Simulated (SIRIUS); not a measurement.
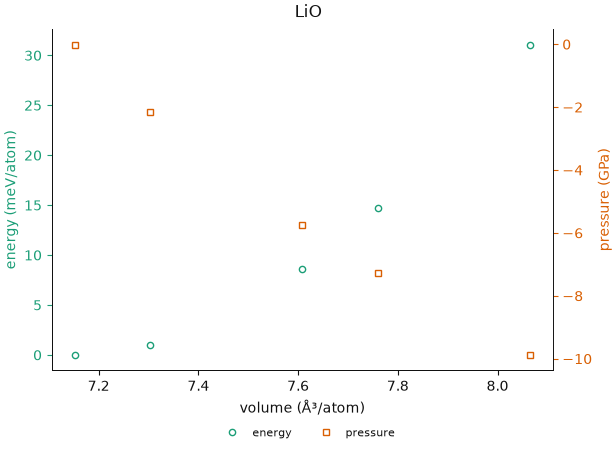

Plotted: energy and pressure against volume for LiO, space group P4/mmm (No. 123).

Starting cell:
```
CELL_PARAMETERS angstrom
2.67161 0.00000 0.00000
0.00000 2.67161 0.00000
0.00000 0.00000 2.13188
ATOMIC_POSITIONS crystal
O 0.50000 0.50000 0.50000
Li 0.00000 0.00000 0.00000
```

How it was computed, with SIRIUS 7.10.0: plane-wave DFT, no spin polarisation; energies at scaled volumes of the given cell, shape and fractions fixed, counted from the fit's minimum, third-order Birch-Murnaghan fit. Level: PBEsol.

| setting | value |
| --- | --- |
| k mesh | 10×10×12 |
| occupations | Fermi–Dirac |
| smearing width | 0.05 eV |
| potentials | dojo sr pbesol 0.4.1 standard |
| wave cutoff | 1152 eV |
| density cutoff | 4606 eV |

The points at volume 7.4560 Å³/atom and 7.9125 Å³/atom are left out of the plot. What values does the calculation give there?

```tsv
volume (Å³/atom)	energy (meV/atom)	pressure (GPa)
7.4560	3.92	-4.05
7.9125	22.27	-8.65
```

Limits of the calculation: the fit and the printed pressures may not fully agree, or the minimum may lie near the end of the range; the atomic fractions, and in a volume scan the shape, are frozen while scaling, which makes layered, chain and framework solids too stiff.

Run time: the PBEsol equation of state behind this (2 atoms in its input) took 2.9 min (wall time) on one thread of Arm Neoverse V2. The host was shared with other jobs, which can slow a run.
